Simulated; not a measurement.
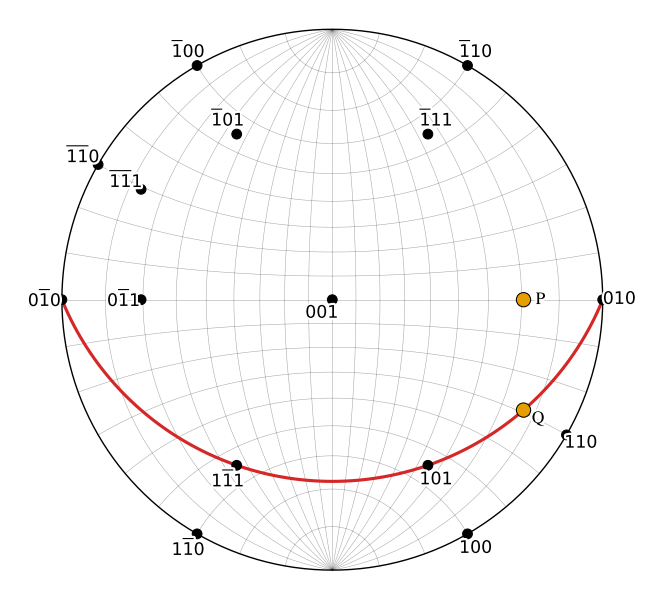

Stereographic projection of plane normals (upper hemisphere) centred on (0 0 1). Crystal: ScF3, coordinates from a relaxation with DFT, r2SCAN, plane waves, PAW. All values are computed from the atomic coordinates in the standard setting (tolerance 0.002 Å).

a = 5.699 Å, b = 5.699 Å, c = 13.960 Å, α = 90.00°, β = 90.00°, γ = 120.00°.

Question: Index the poles marked P, Q.

Answer: P is (0 1 1), in four indices (0 1 −1 1), 70.5° from the centre; Q is (1 1 1), in four indices (1 1 −2 1), 78.5° from the centre.

Question: Which zone does the coloured great circle trace?

Answer: The zone [1 0 −1]: its poles satisfy h − l = 0.

Question: What is the angle between the normals of (1 −1 1) and (−1 −1 0), and what are their d_hkl = 1/|g|?

Answer: 90.0°; d = 4.653 Å and 2.849 Å.

Cost: the r2SCAN relaxation behind this (8 atoms in its input) took 29 s (wall time) on 2 threads of AMD EPYC 7R13 (Zen 3), with a peak memory of 1 GiB. The host was shared, and the program was a development build.
